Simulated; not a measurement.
Geometry relaxation, with input and output: MgO (part 2 of 2)

MgO (P1, 4 atoms in the cell); DFT r2SCAN, scalar-relativistic, plane waves, PAW, no spin polarisation; cutoff 500 eV, 6×6×4 k-mesh, Gaussian smearing of 0.05 eV. The structure derives from a Materials Project entry. It belongs to a series of runs on one base structure; here: all atoms moved at random, sigma 0.15 A a component; relaxed back.

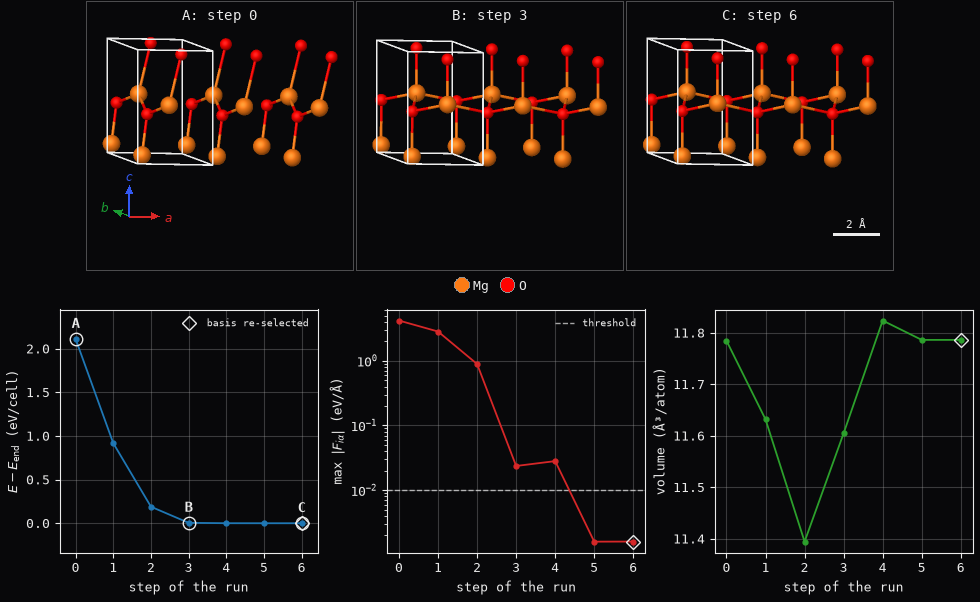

Figure 1. Frames of the relaxation (ball-and-stick view of the cell of the calculation, repeated 3 × 2 × 1, seen slightly off an axis) above the curves, on which the letters mark them (the first geometry is step 0 here and step 1 in the log).

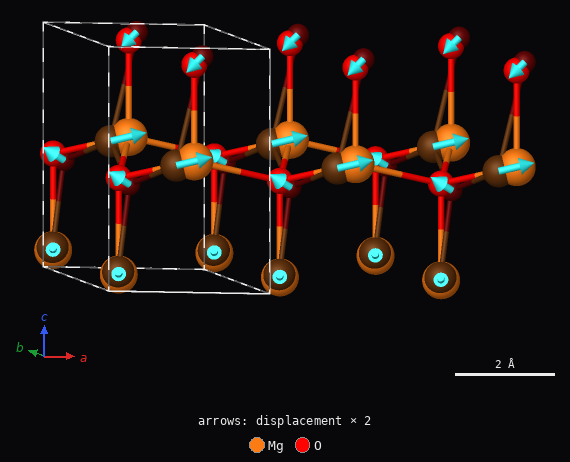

Figure 2. Start (faint) and end (solid) with the displacements as teal arrows, magnified 2 times (ball-and-stick view of the cell of the calculation, repeated 3 × 2 × 1, seen slightly off an axis). The energy falls by 2.111 eV per cell of the calculation in 5 geometry steps. The largest force component goes from 4.2 to 0.0016 eV/Å. The pressure goes from 17.57 to −0.01 GPa. Mg2 moves most relative to the cell: 0.37 Å. Largest moves by element: Mg 0.37 Å, O 0.28 Å. The drawn cell changes at constant volume: a = b stay at 3.289 Å, c 5.032 → 5.031 Å (0.0 %). Among the contacts that change: Mg2–O3 2.551 → 1.971 Å, Mg2–O4 2.295 → 1.987 Å, Mg1–O4 1.712 → 1.971 Å, Mg1–O3 1.794 → 1.987 Å. Among the angles that change: Mg2–O3–Mg2 133.5° → 113.1°, O3–Mg2–O3 133.5° → 113.1°, O3–Mg1–O4 91.6° → 105.5°. The space group (tolerance 0.01 Å) goes from P1 (No. 1) to P6_3mc (No. 186). A last SCF at the same geometry on a re-selected plane-wave basis shifts the energy by next to nothing (0.0 meV per cell of the calculation). (Atoms are counted from 1 in the order of the input.)

```
basis re-selected at this cell: Δ(F+E_penalty+E_count) = -4.043e-6 eV, ΔP = -0.003 GPa vs the last step (what re-selecting the basis moved, of the pressure what is left beyond the Pulay correction that the steps carried, after the strain that the cell walked since its last selection, with what the two solves' SCF thresholds leave and, on support functions, any second-order correction that the steps lacked; it is no measure of the basis error at this ecutwfc). This SCF's stress stands 3.13e-2 GPa from its target on what of the cell is left free (relax.cell.stress_tol is 1.00e-1 GPa) and its largest allowed force component is 1.61e-3 eV/Å (relax.f_tol is 1.00e-2 eV/Å): within both
SCF converged after 5 iterations
Free energy (F): -4996.213692 eV
Harris-Foulkes:  -4996.213692 eV  (|F-HF|=1.18e-11)
Internal energy: -4996.213692 eV  (E = F + TS)
E sigma→0 (E₀):  -4996.213692 eV
Fermi energy:    6.701101 eV
--- Per-component energies (eV) ---
  E_band       = -707.049171
  E_kinetic    = 510.067098
  E_local      = -3735.151410  (includes V_loc(G=0)·N_el)
  E_nonlocal   = 285.542043
  E_hartree    = 1333.486944
  E_xc         = -204.940673
  E_vxc        = -296.315044  (∫ρ·V_xc dr)
  E_paw        = -911.362295  (= ΣΔE_a)
  E_vpaw       = -157.752377  (= ΣTr[D̂ρ^β])
  E_aug_tail   = 0.002054  (compensation charges beyond the density's cutoff)
  E_vtau       = 19.584574  (kinetic-family band-sum trace: ∫τ·v_τ [+ j·A + Jᵃ·Aᵃ] dr)
  E_ewald      = -2273.741154
  E_core_change = -0.116298  (= ΣΔE_core)
  E_smearing   = -0.000000  (= −TS)
  E_closure    = -0.000000  (closes the sum)
  Σ components = -4996.213692   (vs F -4996.213692, Δ=0.00e0)
--- Forces (eV/Å), atoms counted from 1 ---
  atom   1  Mg     0.00004020    -0.00002673    -0.00151870
  atom   2  Mg    -0.00018289     0.00041124    -0.00143610
  atom   3  O      0.00002038    -0.00034109     0.00142459
  atom   4  O      0.00012227    -0.00004331     0.00163669
  max |Σ_I F_I| component: 1.06e-4 eV/Å
--- Stress (GPa, compression-positive) ---
       -0.028463       0.000995      -0.001367
        0.000995      -0.030977      -0.001267
       -0.001367      -0.001267       0.016557
  P = ⅓ Tr σ = -0.0143 GPa (-0.143 kbar)
--- Band table (eV; the first three rows and the last of 76) ---
  k-point 0: bands = ["-69.7517", "-69.7476", "-34.9097", "-34.8607", "-34.8522", "-34.8522", "-34.8439", "-34.8438", "-12.5675", "-11.7855", "1.3641", "3.9020", "3.9022", "4.2131", "4.2133", "4.5921", "8.8101", "14.0507", "15.7690", "19.8365"]
  k-point 1: bands = ["-69.7511", "-69.7482", "-34.9026", "-34.8680", "-34.8510", "-34.8510", "-34.8451", "-34.8451", "-12.4587", "-11.9062", "1.7018", "3.8638", "3.9459", "3.9462", "4.1658", "4.1660", "9.6670", "13.0027", "16.8654", "19.9008"]
  k-point 2: bands = ["-69.7497", "-69.7496", "-34.8854", "-34.8854", "-34.8481", "-34.8480", "-34.8480", "-34.8480", "-12.1882", "-12.1882", "2.6310", "2.6310", "4.0542", "4.0543", "4.0544", "4.0545", "11.3194", "11.3194", "18.8045", "18.8046"]
  k-point 75: bands = ["-69.7481", "-69.7481", "-34.8961", "-34.8961", "-34.8639", "-34.8639", "-34.8546", "-34.8546", "-11.7851", "-11.7851", "1.5256", "1.5256", "3.7265", "3.7266", "3.8963", "3.8963", "12.7558", "12.7559", "16.4049", "16.4050"]
--- Relaxed structure (6 steps of the walk, 6 accepted, 1 SCFs on fresh bases) ---
  F+E_penalty+E_count = -4996.21369248 eV   max|allowed force component| = 1.610e-3 eV/Å   (the final SCF, on the basis selected at the relaxed cell)
  cell:  # Å, volume = 47.1450 Å³
    - [3.289359779261771, -2.9910271027014274e-5, 2.9842977743438706e-5]
    - [-1.6447057926854283, 2.848813397448315, 2.3910856364915104e-5]
    - [4.566295535037665e-5, 6.860959400012116e-5, 5.031099199006292]
  atoms:
    - { symbol: Mg, position: [0.33333004757440016, 0.6666743508454788, 0.004809261538265734] }
    - { symbol: Mg, position: [0.6666647609030055, 0.3333152382457965, 0.5048083971609582] }
    - { symbol: O, position: [0.333350200020147, 0.6666788650377327, 0.3997923868261273] }
    - { symbol: O, position: [0.6666549915024473, 0.3333315458709924, 0.8997899544746489] }
```

Trajectory as extended XYZ (Å, eV, eV/Å), 7 frames, from step=1 to step=7:
```
4
Lattice="3.2888 0.0000 0.0000 -1.6444 2.8482 0.0000 0.0000 0.0000 5.0323" Properties=species:S:1:pos:R:3:forces:R:3 step=1 energy=-4994.10245 pressure_GPa=17.57
Mg    0.0073    1.7346    0.1005    3.2124   2.3765  -1.2808
Mg    1.2833    0.8960    2.4564    4.1793  -2.5019   2.4823
O     0.1983    2.0335    1.8594   -3.4025   2.5061   1.4453
O     1.7998    1.0323    4.6881   -3.9892  -2.3807  -2.6469
4
Lattice="3.2824 -0.0698 -0.0082 -1.7016 2.8766 0.0140 -0.0126 0.0174 4.9904" Properties=species:S:1:pos:R:3:forces:R:3 step=2 energy=-4995.29675 pressure_GPa=9.14
Mg   -0.0569    1.8097    0.0955    2.0968   1.6739  -0.9739
Mg    1.4063    0.8495    2.4553    2.8281  -0.6403   1.6300
O     0.1141    1.9397    1.9465   -2.5537   0.7977   0.5657
O     1.6752    1.0463    4.5428   -2.3713  -1.8313  -1.2218
4
Lattice="3.2949 -0.1199 0.0149 -1.7513 2.8790 0.0200 0.0228 0.0485 4.9141" Properties=species:S:1:pos:R:3:forces:R:3 step=3 energy=-4996.02455 pressure_GPa=4.49
Mg   -0.0908    1.8757    0.0695    0.8310   0.5883  -0.6760
Mg    1.6047    0.8720    2.4604    0.0372  -0.1683   0.4184
O    -0.0065    1.8420    2.0324   -0.1442   0.4068  -0.6328
O     1.6211    1.0161    4.3981   -0.7240  -0.8270   0.8905
4
Lattice="3.2977 -0.0156 0.0041 -1.6623 2.8523 0.0036 0.0063 0.0101 4.9488" Properties=species:S:1:pos:R:3:forces:R:3 step=4 energy=-4996.20896 pressure_GPa=1.59
Mg   -0.0074    1.8943    0.0129   -0.0105  -0.0015   0.0134
Mg    1.6454    0.9458    2.4887    0.0017   0.0070  -0.0093
O     0.0012    1.8995    1.9960   -0.0146  -0.0067   0.0042
O     1.6429    0.9521    4.4713    0.0238   0.0015  -0.0086
4
Lattice="3.2930 -0.0003 -0.0002 -1.6468 2.8514 -0.0001 -0.0003 -0.0003 5.0372" Properties=species:S:1:pos:R:3:forces:R:3 step=5 energy=-4996.21332 pressure_GPa=-0.38
Mg   -0.0001    1.9007    0.0263    0.0004   0.0003  -0.0275
Mg    1.6462    0.9504    2.5448    0.0009  -0.0022  -0.0271
O    -0.0002    1.9005    2.0115   -0.0009   0.0018   0.0283
O     1.6461    0.9500    4.5302   -0.0004   0.0001   0.0269
4
Lattice="3.2894 -0.0000 0.0000 -1.6447 2.8488 0.0000 0.0000 0.0001 5.0311" Properties=species:S:1:pos:R:3:forces:R:3 step=6 energy=-4996.21369 pressure_GPa=-0.01
Mg    0.0000    1.8992    0.0242    0.0001   0.0000  -0.0015
Mg    1.6447    0.9496    2.5398   -0.0002   0.0004  -0.0014
O     0.0000    1.8993    2.0114    0.0000  -0.0003   0.0014
O     1.6447    0.9496    4.5270    0.0001   0.0000   0.0016
4
Lattice="3.2894 -0.0000 0.0000 -1.6447 2.8488 0.0000 0.0000 0.0001 5.0311" Properties=species:S:1:pos:R:3:forces:R:3 step=7 energy=-4996.21369 pressure_GPa=-0.01
Mg    0.0000    1.8992    0.0242    0.0000   0.0000  -0.0015
Mg    1.6447    0.9496    2.5398   -0.0002   0.0004  -0.0014
O     0.0000    1.8993    2.0114    0.0000  -0.0003   0.0014
O     1.6447    0.9496    4.5270    0.0001   0.0000   0.0016
```

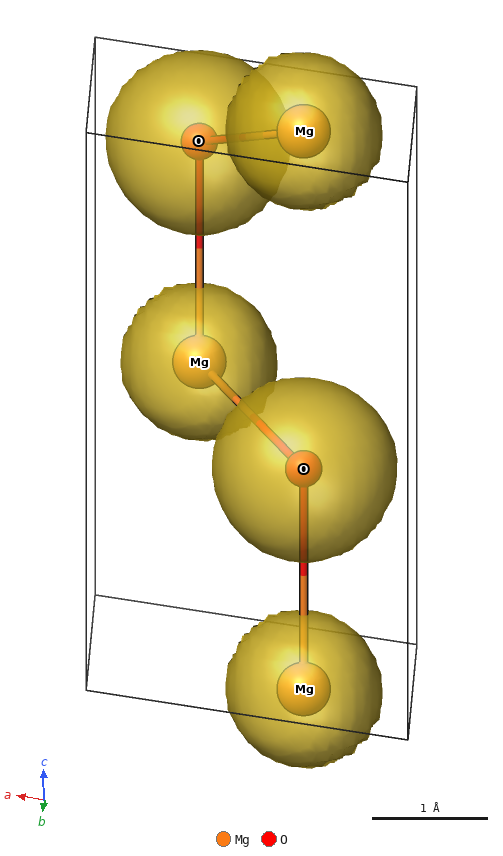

Figure 3. Isosurface of the valence electron density at 0.8 e/Å³ (yellow), seen at an oblique angle. Sticks mark near contacts. The outline is the cell set on symmetry axes. At this value the density breaks into separate islands; it holds about 80 % of the electrons treated as valence (semicore included). It is pinched off along the Mg–O (1.97 Å) contacts. On the grid the lowest density along these lines, outside the cores, is 0.37 e/Å³ (Mg–O, 1.97 Å). Core electrons are frozen (PAW), so the fields are smoothed inside the atomic spheres.

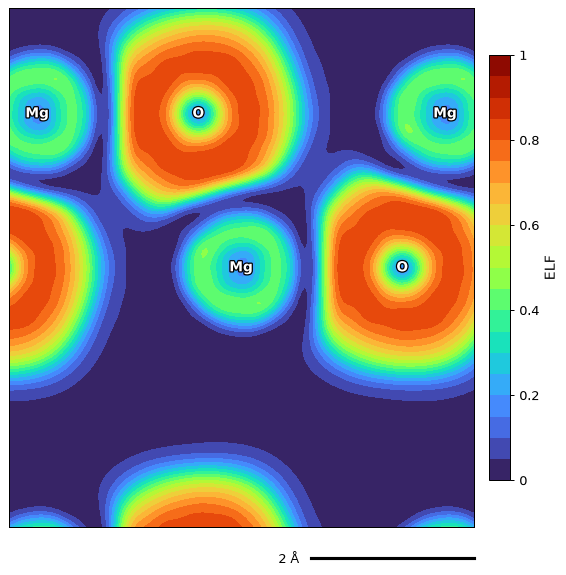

Figure 4. Electron localisation function on the (110) plane of the conventional cell. The section cuts through Mg and O sites. Mg–O (1.97 Å): the ELF is about 0.35 at the midpoint.

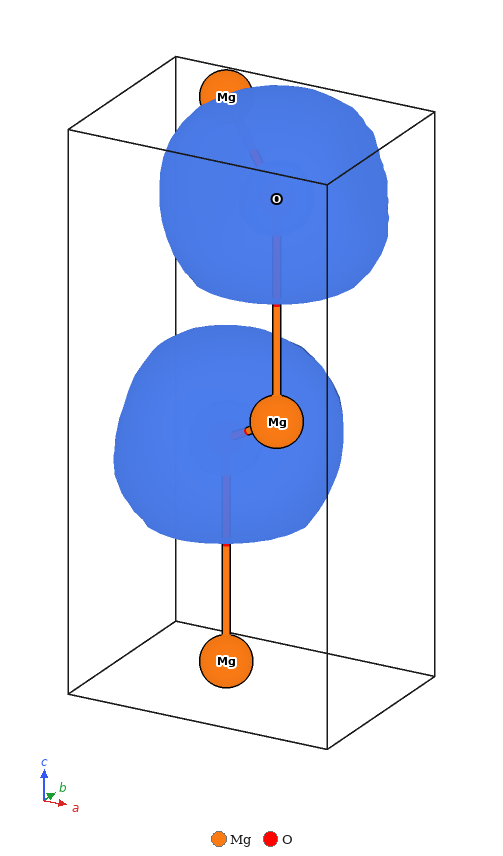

Figure 5. Isosurface of the electron localisation function at 0.65 (blue), seen slightly off an axis. Only the valence region is drawn (cores and ρ < 0.01 e/Å³ removed). Sticks mark near contacts. The outline is the cell set on symmetry axes. Along the contacts the grid gives the following. Mg–O (1.97 Å): the ELF is about 0.35 at the midpoint.

The run was set up as follows.

Input:
```yaml
crystal:
  lattice:
    - [3.28882579, 0.0, 0.0]
    - [-1.644412895, 2.8482066827, 0.0]
    - [0.0, 0.0, 5.0322560468]
  atoms:
    - { symbol: Mg, position: [0.3067411198, 0.6090185807, 0.019965144] }
    - { symbol: Mg, position: [0.5475004032, 0.3145833182, 0.4881269668] }
    - { symbol: O, position: [0.4172776694, 0.7139537008, 0.369497765] }
    - { symbol: O, position: [0.7284808076, 0.3624444003, 0.9316101242] }
basis:
  ecutwfc: 500
kpoints:
  mp_grid: { grid: [6, 6, 4] }
hamiltonian:
  xc: r2scan
scf:
  occupations: { method: gaussian, width: 0.05 }
output:
  forces: true
  stress: true
  eigenvalues: true
  write_density: true
  write_potential: true
  elf: true
  volumetric_format: npy
relax:
  adjacent_minimum: "off"
  f_tol: 0.01
  max_steps: 80
  cell: { stress_tol: 0.1 }
```

Run as:
```bash
dft run input.yaml --threads 1 --pin off --max-ram 2560MiB --backend cpu --events-out ev --progress --plain --runs-dir out
```

Summary:

| quantity | value |
| --- | --- |
| outcome | converged |
| space group (tolerance 0.01 Å) | P1 (1) → P6₃mc (186) |
| electrons treated | 32 |
| free energy | −4996.2137 eV |
| Fermi energy | 6.701 eV |
| gap on the k-point mesh | 4.22 eV |
| pressure | −0.01 GPa |
| final volume | 47.15 Å³ |
| largest force (length of the vector) at the end | 0.002 eV/Å |
| final cell | a = 3.289 Å, b = 3.289 Å, c = 5.031 Å, α = 90.00°, β = 90.00°, γ = 120.00° |
| hardware | 1 thread of AMD EPYC (Zen 3), 32 GiB of memory available, shared host |
| wall time | 96 s |
| peak memory | 0.55 GiB |
